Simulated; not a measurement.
Convergence test: the density cutoff is varied and all else is held.
System: Ti2O (P-3m1, 3 atoms in the cell).
Method: DFT r2SCAN, scalar-relativistic, plane waves, PAW; cutoff 500 eV, 18×18×10 k-mesh, Gaussian smearing of 0.1 eV.
ΔE is the free energy less its value at the largest setting, 4500 eV.
Dashed lines or grey bands mark the tolerance: 1 meV/atom and 0.1 GPa.
The atoms sit off their equilibrium sites.
Values: 1000 eV, 1500 eV, 2000 eV and 4500 eV.

How do the results converge (to 1 meV/atom and 0.1 GPa)?

Answer. The free energy is within 1 meV/atom of the largest setting's value at every setting shown, 1000 eV included. The largest deviation is 0.4 meV/atom. The pressure is within 0.1 GPa of the largest setting's value at every setting shown, 1000 eV included. The largest deviation is 0.002 GPa.

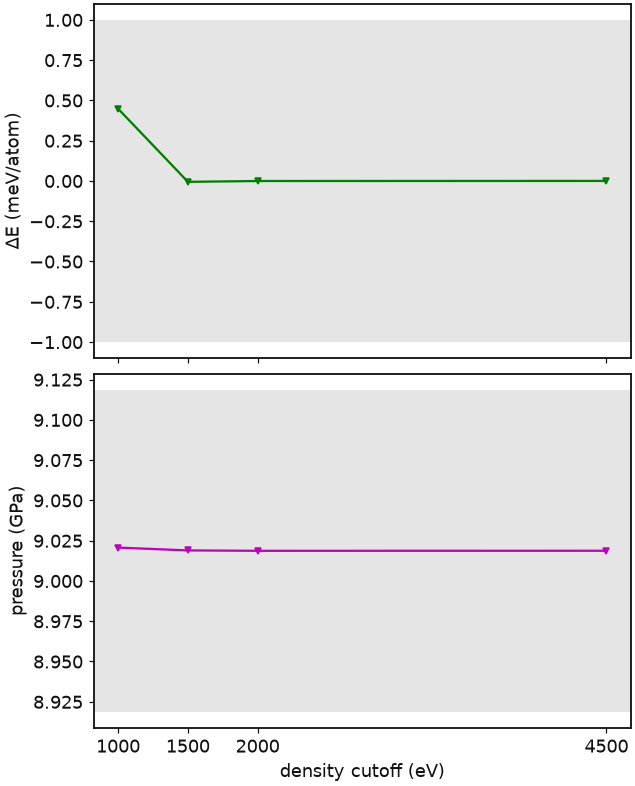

Time and hardware: 4 timed runs behind this (r2SCAN single point; inputs of 3 atoms) took 14 to 64 s of wall time each, on one thread of Intel Xeon 6975P-C (Granite Rapids) or Intel Xeon at 2.5 GHz (Skylake/Cascade Lake). The hosts were shared, so the times are rough. The program was a development build.
